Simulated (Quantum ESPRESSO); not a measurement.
# Ni (Fm-3m) in Quantum ESPRESSO: reference runs

Aim: a first look at Ni with PBE, on the cell as given and on a disturbed one.

All numbers are computed with Quantum ESPRESSO 7.5; they aren't measurements. Logs are shortened: lines on timing, memory, paths and dates and some standing lists are left out, and cuts for length are marked.

### 1 Starting point

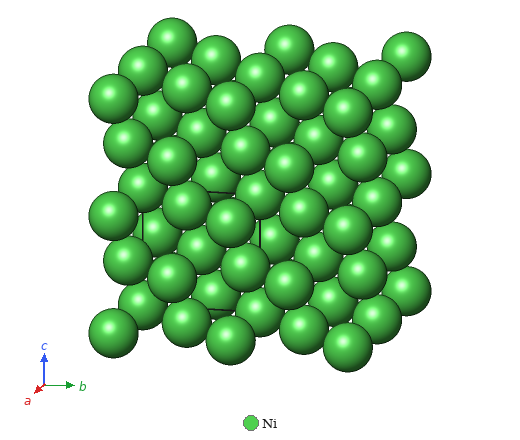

The structure, seen slightly off an axis (nickel green).

### 2 Single point, PBE, collinear spin, ferromagnetic start

Input file pw.in:

```
&CONTROL
  calculation = 'scf'
  prefix = 'pwscf'
  outdir = './tmp'
  pseudo_dir = './pseudo'
  tprnfor = .true.
  tstress = .true.
  disk_io = 'low'
/
&SYSTEM
  ibrav = 0
  nat = 1
  ntyp = 1
  ecutwfc = 55
  ecutrho = 440
  nbnd = 18
  occupations = 'smearing'
  smearing = 'fd'
  degauss = 0.00367493
  nspin = 2
  starting_magnetization(1) = 0.0556
/
&ELECTRONS
  conv_thr = 2d-10
  electron_maxstep = 120
  mixing_beta = 0.3
/
ATOMIC_SPECIES
Ni    58.6934 ni_pbe_v1.4.uspp.F.UPF
CELL_PARAMETERS angstrom
   0.0000000000    1.7375729330    1.7375729330
   1.7375729330    0.0000000000    1.7375729330
   1.7375729330    1.7375729330    0.0000000000
ATOMIC_POSITIONS crystal
Ni     0.0000000000    0.0000000000    0.0000000000
K_POINTS automatic
13 13 13 0 0 0
```

Input file pp_density.in:

```
&INPUTPP
  prefix = 'pwscf'
  outdir = './tmp'
  filplot = 'density.dat'
  plot_num = 0
/
&PLOT
  nfile = 1
  filepp(1) = 'density.dat'
  iflag = 3
  output_format = 6
  fileout = 'density.cube'
/
```

Input file pp_potential.in:

```
&INPUTPP
  prefix = 'pwscf'
  outdir = './tmp'
  filplot = 'potential.dat'
  plot_num = 11
/
&PLOT
  nfile = 1
  filepp(1) = 'potential.dat'
  iflag = 3
  output_format = 6
  fileout = 'potential.cube'
/
```

Input file pp_spin.in:

```
&INPUTPP
  prefix = 'pwscf'
  outdir = './tmp'
  filplot = 'spin.dat'
  plot_num = 6
/
&PLOT
  nfile = 1
  filepp(1) = 'spin.dat'
  iflag = 3
  output_format = 6
  fileout = 'spin.cube'
/
```

Potentials or basis: SSSP 1.3 efficiency PBE.

Command:

```sh
$ OMP_NUM_THREADS=1 pw.x -in pw.in > pw.out
$ OMP_NUM_THREADS=1 pp.x -in pp_density.in > pp_density.out
$ OMP_NUM_THREADS=1 pp.x -in pp_potential.in > pp_potential.out
$ OMP_NUM_THREADS=1 pp.x -in pp_spin.in > pp_spin.out
```

pw.out:

```text
This program is part of the open-source Quantum ESPRESSO suite
     for quantum simulation of materials; please cite
[... 9 lines left out ...]
     --------------------
     sticks:   dense  smooth     PW     G-vecs:    dense   smooth      PW
     Sum         649     313    109                11017     3839     749

     Using Slab Decomposition

     bravais-lattice index     =            0
     lattice parameter (alat)  =       4.6436  a.u.
     unit-cell volume          =      70.8037 (a.u.)^3
     number of atoms/cell      =            1
     number of atomic types    =            1
     number of electrons       =        18.00
     number of Kohn-Sham states=           18
     kinetic-energy cutoff     =      55.0000  Ry
     charge density cutoff     =     440.0000  Ry
     scf convergence threshold =      2.0E-10
     mixing beta               =       0.3000
     number of iterations used =            8  plain     mixing
     Exchange-correlation=  SLA  PW   PBX  PBC
                           (   1   4   3   4   0   0   0)

     celldm(1)=   4.643623  celldm(2)=   0.000000  celldm(3)=   0.000000
     celldm(4)=   0.000000  celldm(5)=   0.000000  celldm(6)=   0.000000

     crystal axes: (cart. coord. in units of alat)
               a(1) = (   0.000000   0.707107   0.707107 )
               a(2) = (   0.707107   0.000000   0.707107 )
               a(3) = (   0.707107   0.707107   0.000000 )

     reciprocal axes: (cart. coord. in units 2 pi/alat)
               b(1) = ( -0.707107  0.707107  0.707107 )
               b(2) = (  0.707107 -0.707107  0.707107 )
               b(3) = (  0.707107  0.707107 -0.707107 )

     PseudoPot. # 1 for Ni read from file:
     ni_pbe_v1.4.uspp.F.UPF
     Pseudo is Ultrasoft + core correction, Zval = 18.0
     Generated by new atomic code, or converted to UPF format
     Using radial grid of  865 points,  6 beta functions with:
                l(1) =   0
                l(2) =   0
                l(3) =   1
                l(4) =   1
                l(5) =   2
                l(6) =   2
     Q(r) pseudized with 10 coefficients,  rinner =    0.980   0.980   0.980
                                                       0.980   0.980

     atomic species   valence    mass     pseudopotential
     Ni               18.00    58.69340     Ni( 1.00)

     Starting magnetic structure
     atomic species   magnetization
     Ni              0.056

     48 Sym. Ops., with inversion, found

   Cartesian axes

     site n.     atom                  positions (alat units)
         1        Ni     tau(   1) = (   0.0000000   0.0000000   0.0000000  )

     number of k points=    84  Fermi-Dirac smearing, width (Ry)=  0.0037
                       cart. coord. in units 2pi/alat
        k(    1) = (   0.0000000   0.0000000   0.0000000), wk =   0.0004552
        k(    2) = (   0.0543928   0.0543928  -0.0543928), wk =   0.0036413
        k(    3) = (   0.1087857   0.1087857  -0.1087857), wk =   0.0036413
        k(    4) = (   0.1631785   0.1631785  -0.1631785), wk =   0.0036413
        k(    5) = (   0.2175713   0.2175713  -0.2175713), wk =   0.0036413
        k(    6) = (   0.2719641   0.2719641  -0.2719641), wk =   0.0036413
[... 76 lines left out ...]
        k(   83) = (   0.0000000  -0.4351426   0.6527140), wk =   0.0109240
        k(   84) = (  -0.0543928  -0.3807498   0.7071068), wk =   0.0109240

     Dense  grid:    11017 G-vectors     FFT dimensions: (  32,  32,  32)

     Smooth grid:     3839 G-vectors     FFT dimensions: (  24,  24,  24)

     Check: negative core charge=   -0.000016
     Generating pointlists ...
     new r_m :   0.4125 (alat units)  1.9155 (a.u.) for type    1

     Initial potential from superposition of free atoms

     starting charge      16.0000, renormalised to      18.0000
     Starting wfcs are   13 randomized atomic wfcs +    5 random wfcs

     Self-consistent Calculation

     iteration #  1     ecut=    55.00 Ry     beta= 0.30
     Davidson diagonalization with overlap
     ethr =  1.00E-02,  avg # of iterations =  5.5

     total energy              =    -337.19634926 Ry
     estimated scf accuracy    <      30.46673385 Ry

     total magnetization       =     0.19 Bohr mag/cell
     absolute magnetization    =     0.22 Bohr mag/cell

     iteration #  2     ecut=    55.00 Ry     beta= 0.30
     Davidson diagonalization with overlap
     ethr =  1.00E-02,  avg # of iterations =  2.4

     total energy              =    -343.09177767 Ry
     estimated scf accuracy    <       0.91797232 Ry

     total magnetization       =     0.46 Bohr mag/cell
     absolute magnetization    =     0.52 Bohr mag/cell

     iteration #  3     ecut=    55.00 Ry     beta= 0.30
     Davidson diagonalization with overlap
     ethr =  5.10E-03,  avg # of iterations =  1.2

     total energy              =    -343.27004141 Ry
     estimated scf accuracy    <       0.04281464 Ry

     total magnetization       =     0.66 Bohr mag/cell
     absolute magnetization    =     0.73 Bohr mag/cell

     iteration #  4     ecut=    55.00 Ry     beta= 0.30
     Davidson diagonalization with overlap
     ethr =  2.38E-04,  avg # of iterations =  2.2

     total energy              =    -343.27794958 Ry
     estimated scf accuracy    <       0.00945490 Ry

     total magnetization       =     0.62 Bohr mag/cell
     absolute magnetization    =     0.70 Bohr mag/cell

     iteration #  5     ecut=    55.00 Ry     beta= 0.30
     Davidson diagonalization with overlap
     ethr =  5.25E-05,  avg # of iterations =  2.2

     total energy              =    -343.28033186 Ry
     estimated scf accuracy    <       0.00117115 Ry

     total magnetization       =     0.64 Bohr mag/cell
     absolute magnetization    =     0.72 Bohr mag/cell

     iteration #  6     ecut=    55.00 Ry     beta= 0.30
     Davidson diagonalization with overlap
     ethr =  6.51E-06,  avg # of iterations =  1.5

     total energy              =    -343.28015279 Ry
     estimated scf accuracy    <       0.00062830 Ry

     total magnetization       =     0.64 Bohr mag/cell
     absolute magnetization    =     0.72 Bohr mag/cell

     iteration #  7     ecut=    55.00 Ry     beta= 0.30
     Davidson diagonalization with overlap
     ethr =  3.49E-06,  avg # of iterations =  1.2

     total energy              =    -343.28024239 Ry
     estimated scf accuracy    <       0.00000191 Ry

     total magnetization       =     0.63 Bohr mag/cell
     absolute magnetization    =     0.72 Bohr mag/cell

     iteration #  8     ecut=    55.00 Ry     beta= 0.30
     Davidson diagonalization with overlap
     ethr =  1.06E-08,  avg # of iterations =  2.0

     total energy              =    -343.28024329 Ry
     estimated scf accuracy    <       0.00000048 Ry

     total magnetization       =     0.63 Bohr mag/cell
     absolute magnetization    =     0.72 Bohr mag/cell

     iteration #  9     ecut=    55.00 Ry     beta= 0.30
     Davidson diagonalization with overlap
     ethr =  2.64E-09,  avg # of iterations =  1.3

     total energy              =    -343.28024350 Ry
     estimated scf accuracy    <       0.00000004 Ry

     total magnetization       =     0.63 Bohr mag/cell
     absolute magnetization    =     0.73 Bohr mag/cell

     iteration # 10     ecut=    55.00 Ry     beta= 0.30
     Davidson diagonalization with overlap
     ethr =  2.13E-10,  avg # of iterations =  1.0

     total energy              =    -343.28024354 Ry
     estimated scf accuracy    <       0.00000001 Ry

     total magnetization       =     0.63 Bohr mag/cell
     absolute magnetization    =     0.73 Bohr mag/cell

     iteration # 11     ecut=    55.00 Ry     beta= 0.30
     Davidson diagonalization with overlap
     ethr =  7.41E-11,  avg # of iterations =  1.3

     total energy              =    -343.28024356 Ry
     estimated scf accuracy    <          2.0E-10 Ry

     total magnetization       =     0.63 Bohr mag/cell
     absolute magnetization    =     0.73 Bohr mag/cell

     iteration # 12     ecut=    55.00 Ry     beta= 0.30
     Davidson diagonalization with overlap
     ethr =  1.12E-12,  avg # of iterations =  2.0

     Magnetic moment per site  (integrated on atomic sphere of radius R)
     atom   1 (R=0.413)  charge= 16.6730  magn=  0.6729

     End of self-consistent calculation

     Number of k-points >= 100: set verbosity='high' to print the bands.

     the Fermi energy is    18.7342 ev

!    total energy              =    -343.28024358 Ry
     estimated scf accuracy    <          1.8E-11 Ry
     smearing contrib. (-TS)   =      -0.00093876 Ry
     internal energy E=F+TS    =    -343.27930482 Ry

     The total energy is F=E-TS. E is the sum of the following terms:
     one-electron contribution =    -187.24395369 Ry
     hartree contribution      =     105.75653712 Ry
     xc contribution           =     -35.58835714 Ry
     ewald contribution        =    -226.20353111 Ry

     total magnetization       =     0.63 Bohr mag/cell
     absolute magnetization    =     0.73 Bohr mag/cell

     convergence has been achieved in  12 iterations

     Forces acting on atoms (cartesian axes, Ry/au):

     atom    1 type  1   force =     0.00000000    0.00000000    0.00000000

     Total force =     0.000000     Total SCF correction =     0.000000

     Computing stress (Cartesian axis) and pressure

          total   stress  (Ry/bohr**3)                   (kbar)     P=       77.46
   0.00052653  -0.00000000  -0.00000000           77.46       -0.00       -0.00
  -0.00000000   0.00052653  -0.00000000           -0.00       77.46       -0.00
  -0.00000000  -0.00000000   0.00052653           -0.00       -0.00       77.46

=------------------------------------------------------------------------------=
   JOB DONE.
=------------------------------------------------------------------------------=
```

Wall time 33 s (1 thread of Arm Neoverse V1, shared host); peak memory 0.09 GiB.

Results:

| Property | Result |
| --- | --- |
| Free energy | -4670.5656 eV |
| Pressure | 7.7 GPa |
| Band gap on the k mesh | none (metal or under the smearing width) |
| Net moment | 0.63 μB per cell |
| Absolute moment | 0.73 μB per cell |
| Site moments | Ni +0.67 μB |
| Valence electrons inside the program's atomic spheres | Ni 16.67 |

Levels at points of the mesh, in eV from the Fermi level:
Spin up:
| k point | band 7 | band 8 | band 9 | band 10 | band 11 | band 12 |
| --- | --- | --- | --- | --- | --- | --- |
| (0.00, 0.00, 0.00) | -2.58 | -2.58 | -1.38 | -1.38 | 23.73 | 27.95 |
Spin down:
```
           k point  band 6  band 7  band 8  band 9  band 10  band 11  band 12  band 13
(0.00, 0.00, 0.00)   -1.81   -1.81   -1.81   -0.69    -0.69    23.57    27.93    27.93
```

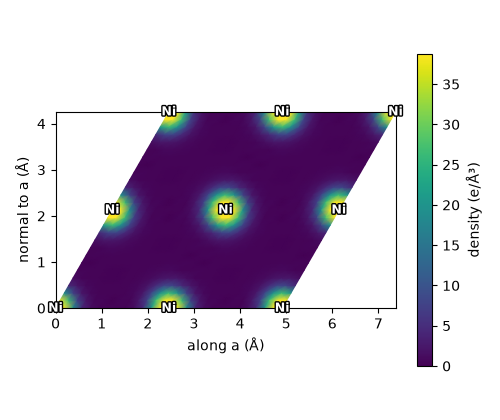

Electron density as the program wrote it (valence pseudo-density) in the ac plane at y = 0.000 (fractional), which holds Ni.

### 3 Single point, PBE, collinear spin, ferromagnetic start (cell strained at random at fixed volume)

Edit pw.in of step 2 so:

```diff
@@ -7,3 +7,3 @@
   tstress = .true.
-  disk_io = 'low'
+  disk_io = 'nowf'
 /
@@ -30,7 +30,7 @@
 CELL_PARAMETERS angstrom
-   0.0000000000    1.7375729330    1.7375729330
-   1.7375729330    0.0000000000    1.7375729330
-   1.7375729330    1.7375729330    0.0000000000
+   0.0165500000    1.7572510000    1.7682390000
+   1.7191180000    0.0163320000    1.7684570000
+   1.7144740000    1.7528250000    0.0209760000
 ATOMIC_POSITIONS crystal
-Ni     0.0000000000    0.0000000000    0.0000000000
+Ni     0.0065090000    0.0114400000   -0.0328950000
 K_POINTS automatic
```

Potentials or basis: SSSP 1.3 efficiency PBE.

Command:

```sh
$ OMP_NUM_THREADS=1 pw.x -in pw.in > pw.out
```

Wall time 7 min (1 thread of Arm Neoverse V1, shared host); peak memory 0.37 GiB.

The run converged. Its results:

```
Free energy                                           : -4670.5622 eV
Pressure                                              : 7.9 GPa
Band gap on the k mesh                                : none (metal or under the smearing width)
Net moment                                            : 0.63 μB per cell
Absolute moment                                       : 0.72 μB per cell
Site moments                                          : Ni +0.67 μB
Valence electrons inside the program's atomic spheres : Ni 16.62
```

Stress tensor (GPa, compression positive):
```
 9.85 -1.13 -1.92
-1.13  7.31 -1.61
-1.92 -1.61  6.42
```

Levels at points of the mesh, in eV from the Fermi level:
Spin up:
```tsv
k point	band 5	band 6	band 7	band 8	band 9	band 10	band 11	band 12	band 13	band 14
(0.00, 0.00, 0.00)	-9.41	-2.69	-2.59	-2.46	-1.46	-1.29	23.72	27.43	28.12	28.35
```
Spin down:
```tsv
k point	band 6	band 7	band 8	band 9	band 10	band 11	band 12	band 13
(0.00, 0.00, 0.00)	-1.92	-1.82	-1.69	-0.78	-0.60	23.56	27.40	28.09
```
